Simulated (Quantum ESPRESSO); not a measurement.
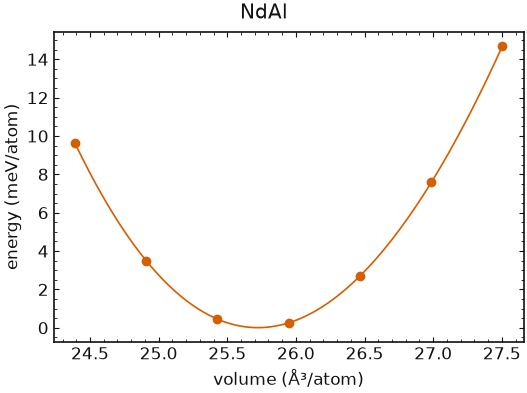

The picture above shows the energy against volume for NdAl, space group Pm-3m (No. 221).

Cell as given: a = 3.730 Å, b = 3.730 Å, c = 3.730 Å, α = 90.00°, β = 90.00°, γ = 90.00°; 2 atoms.

Method: plane-wave DFT, collinear spins; energies at scaled volumes of the given cell, shape and fractions fixed, counted from the fit's minimum, third-order Birch-Murnaghan fit (Quantum ESPRESSO 7.5). Level: PBE, collinear spin.

| setting | value |
| --- | --- |
| k mesh | 7×7×7 |
| occupations | Fermi–Dirac |
| smearing width | 0.05 eV |
| potentials | SSSP 1.3 efficiency PBE |
| wave cutoff | 748.3 eV |
| density cutoff | 5987 eV |

The numbers behind the figure:

```tsv
volume (Å³/atom)	energy (meV/atom)
24.39	9.63
24.91	3.49
25.43	0.44
25.95	0.26
26.47	2.70
26.99	7.58
27.50	14.71
```

Limits of the calculation: may lie on a higher state.

Cost: the PBE equation of state behind this (2 atoms in its input) took 19 min of wall time on one thread of Arm Neoverse V1. The command was `OMP_NUM_THREADS=1 pw.x -in pw.in > pw.out`. The host was shared with other jobs, which can slow a run.
